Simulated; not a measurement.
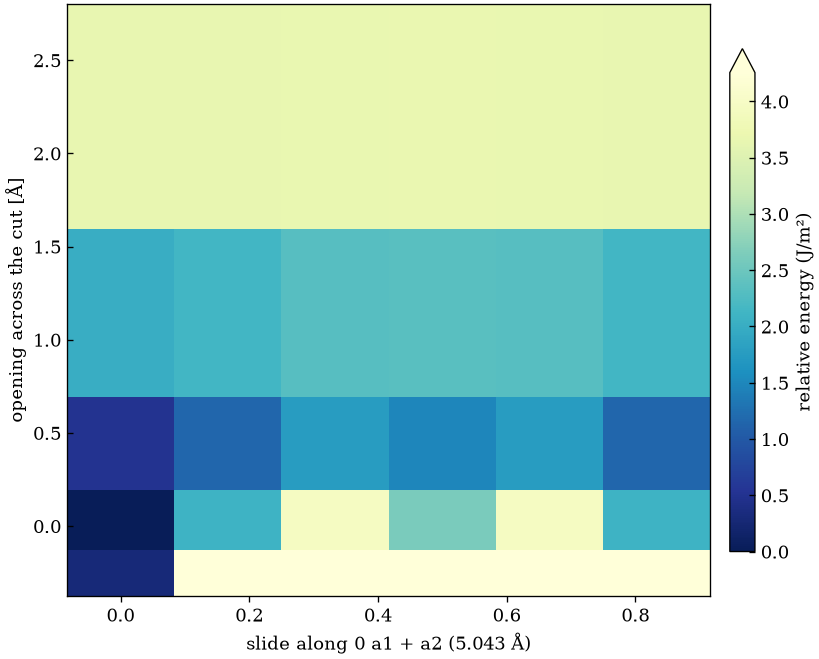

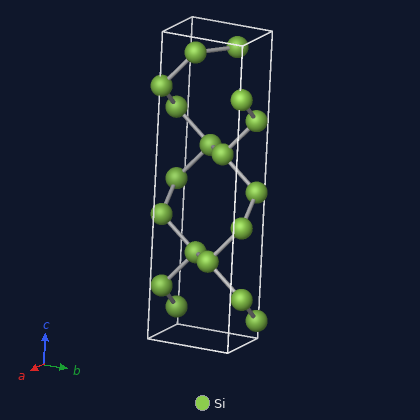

Energy landscape of Si (I4/mmm, No. 139; 12 atoms in the cell). Rigid slide and opening across a plane, one cut a cell; the plane is (−1 1 0) of the conventional cell. First axis: slide along 0 a1 + a2 (5.043 Å). Second axis: opening across the cut. Nothing is relaxed (rigid halves). The grid has 6 × 5 points; 20 points were computed and 10 follow by symmetry. Points are written as (first, second). Energies: J/m², counted from the lowest grid point. The band gap closes in part of the range. Theory: DFT LDA, scalar-relativistic, plane waves, PAW. Settings: cutoff 420 eV, k-mesh 9×7×3 in the order of the run's cell vectors, gaussian smearing 0.03 eV, no spin polarisation.

Drawn: one coloured cell a grid point, one colour for all values above the top of the scale. The second picture is the structure at the lowest point

Question: Where are the lowest and the highest points?

Answer: The lowest grid point is at (0.000, 0.00 Å). Some other grid points that lie below all their computed neighbours, which need not make them true minima: (0.500, 0.40 Å) (1.48 J/m² higher). The highest grid point, (0.333, −0.25 Å), lies 8.93 J/m² above the lowest.

The input of one point:

```yaml
crystal:
  lattice:
    - [0.0, 0.0, -3.8165079742]
    - [-3.3010168595, -3.3010168595, -1.9082539871]
    - [-9.9030505784, 9.9030505784, 1.9082539871]
  atoms:
    - { symbol: Si, position: [0.845512104, 0.6423091254, 0.3333333333] }
    - { symbol: Si, position: [0.1788454373, 0.6423091254, 0.0] }
    - { symbol: Si, position: [0.5121787706, 0.6423091254, 0.6666666667] }
    - { symbol: Si, position: [0.4878212294, 0.3576908746, 0.3333333333] }
    - { symbol: Si, position: [0.8211545627, 0.3576908746, 0.0] }
    - { symbol: Si, position: [0.154487896, 0.3576908746, 0.6666666667] }
    - { symbol: Si, position: [0.0596151458, 0.0, 0.1192302915] }
    - { symbol: Si, position: [0.3929484791, 0.0, 0.7858969582] }
    - { symbol: Si, position: [0.7262818124, 0.0, 0.4525636249] }
    - { symbol: Si, position: [0.2737181876, 0.0, 0.5474363751] }
    - { symbol: Si, position: [0.6070515209, 0.0, 0.2141030418] }
    - { symbol: Si, position: [0.9403848542, 0.0, 0.8807697085] }
basis:
  ecutwfc: 420
kpoints:
  mp_grid: { grid: [9, 7, 3] }
hamiltonian:
  xc: lda
  pseudopotentials: { kind: paw, paw: { folder: soft_1 } }
scf:
  occupations: { method: gaussian, width: 0.03 }
output:
  forces: true
  stress: true
  eigenvalues: true
  write_density: true
  write_potential: true
  elf: true
  volumetric_format: npy
```

Time for the 20 points that were run: 27 min on 2 threads of Arm Neoverse N1 (shared host).
